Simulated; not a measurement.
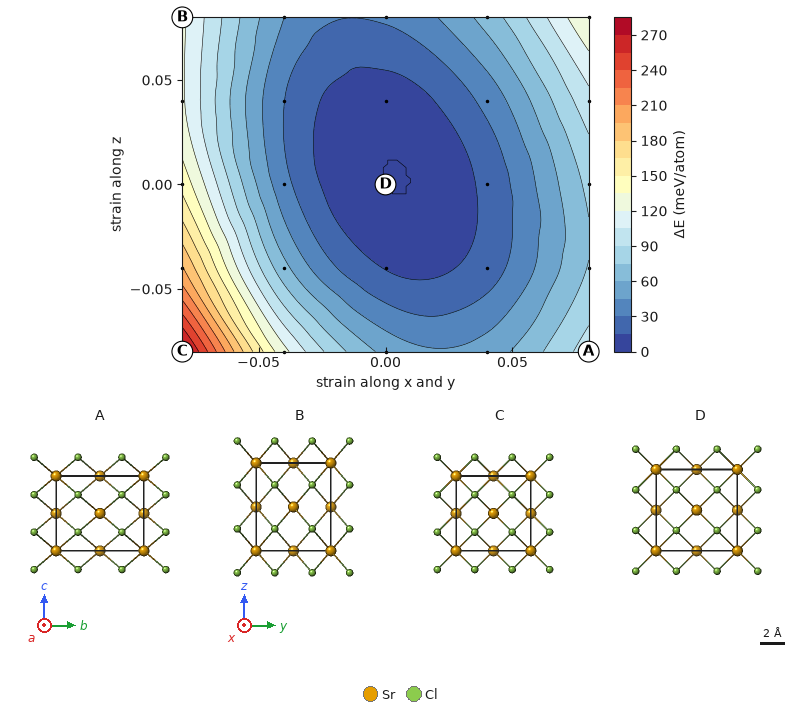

A crystal of SrCl2 (Fm-3m): the cell is strained equally along x and y and separately along z, with the atoms kept at their fractional coordinates. x, y and z are the Cartesian axes of the input. The map is interpolated between the computed points (dots). The lettered frames are marked on it. A ball-and-stick model of the conventional cell (4 times the calculation's cell), seen along the a axis. Lengths and directions refer to the drawn axes.

Theory: DFT r2SCAN, scalar-relativistic, plane waves, PAW. (plane-wave cutoff 500 eV; k-point mesh 6 × 6 × 6; occupations gaussian; smearing width 0.05 eV; no spin polarisation). Energies (free energies at the smearing named) are counted from the cell as listed in its source, which wasn't relaxed.

Question: Describe the energy landscape.

Answer: In pairs of (strain along x and y; strain along z): the lowest computed point lies at (0.000, 0.000) (0.0 meV/atom), the highest at (−0.080, −0.080) (281.4 meV/atom). The valley is tilted: raising the in-plane strain is made harder by raising the strain along z. Over the ranges scanned the energy rises more along the first axis, the in-plane strain. The pressure runs from −5.0 GPa at (0.080, 0.080) to 17.5 GPa at (−0.080, −0.080). The frames lie at A (0.080, −0.080): 97.1 meV/atom, B (−0.080, 0.080): 122.6 meV/atom, C (−0.080, −0.080): 281.4 meV/atom, D (0.000, 0.000): 0.0 meV/atom.

Run times: 25 of the runs behind this (r2SCAN single point; inputs of 3 atoms) needed 4.5 to 16 s of wall time each (median 12 s), on one thread of Arm Neoverse N1 or Arm Neoverse V1. Launch command: `dft run input.yaml --threads 1 --pin off --max-ram 2560MiB --backend cpu --events-out ev --progress --plain --runs-dir out`. The hosts were shared, and the program was a development build.
